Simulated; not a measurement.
## Electronic structure of SnO2 in real space

```
Sn O
1.0
    -3.23825    3.41349    3.41352
     3.23825   -3.41349    3.41352
     3.23825    3.41349   -3.41352
Sn O
4 8
Direct
  0.00000 0.25000 0.75000
  0.00000 0.75000 0.25000
  0.50000 0.50000 0.50000
  0.50000 0.00000 0.00000
  0.19342 0.19342 0.50000
  0.69342 0.75000 0.94342
  0.19342 0.69342 0.00000
  0.30658 0.75000 0.55658
  0.69342 0.25000 0.44342
  0.30658 0.25000 0.05658
  0.80658 0.30658 0.00000
  0.80658 0.80658 0.50000
```

Space group P4₂/mnm; a cell that goes back to a database of computed crystals (as listed there, or changed since), not necessarily the ambient phase.

These are results of DFT PBE, scalar-relativistic, plane waves, PAW, not measurements.

The density is the valence pseudo-density of a PAW calculation; it isn't the true density close to the nuclei.

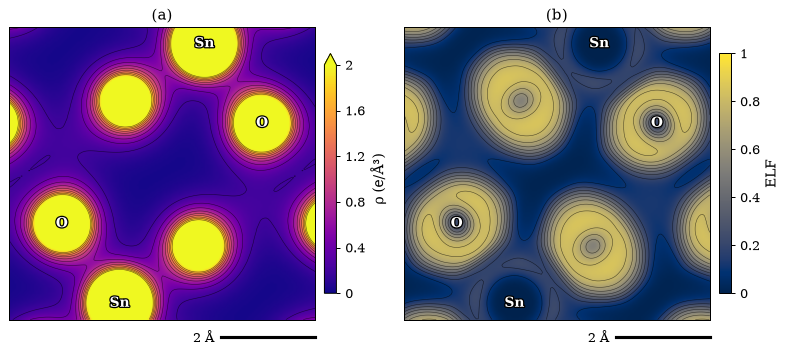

Figure 1. (a) valence pseudo-density; (b) electron localisation function on the (101̄) plane of the calculation cell.

**Interpret the plot.**

The plane passes through Sn and O nuclei.
Atoms just off the plane (O, 0.3 Å away) can leave unmarked features too.
Sn–O (2.09 Å): ρ at the midpoint is about 0.61 e/Å³; the ELF peaks at about 0.80 in the valence shell of O, 0.6 Å from its nucleus, and is about 0.25 at the midpoint (no shared electron pair shows on this line).
Between the atoms the lowest density in this plane is 0.03 e/Å³.
The ELF also peaks beside O, away from the bonds: lone-pair regions.

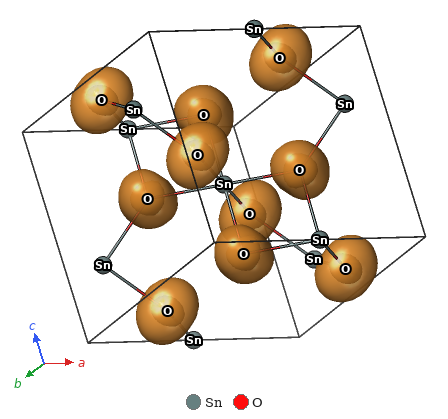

Figure 2. Isosurface of the ELF at 0.75 (orange), seen at an oblique angle. Core shells and regions of very low density are left out. Sticks mark near contacts.

**Describe the localisation domains.**

The ELF exceeds this value in eight regions wrapped around O (the valence shell of each), counted in one cell of 12 atoms. Any copies at cell faces, edges or corners count once.

**Does the calculation give a band gap?**

It is gapped, with a Kohn–Sham gap of 0.68 eV on the k-point mesh, an upper bound to the gap of this method.

Timing: a run of the PBE cell relaxation behind this (12 atoms in its input) took 1.9 min of wall time on 2 threads of Arm Neoverse V1, with a peak memory of 0.65 GiB. Command: `dft run input.yaml --threads 2 --pin off --max-ram 5120MiB --backend cpu --events-out ev --progress --plain --runs-dir out`. The host was shared, so the time is rough. The program was a development build.
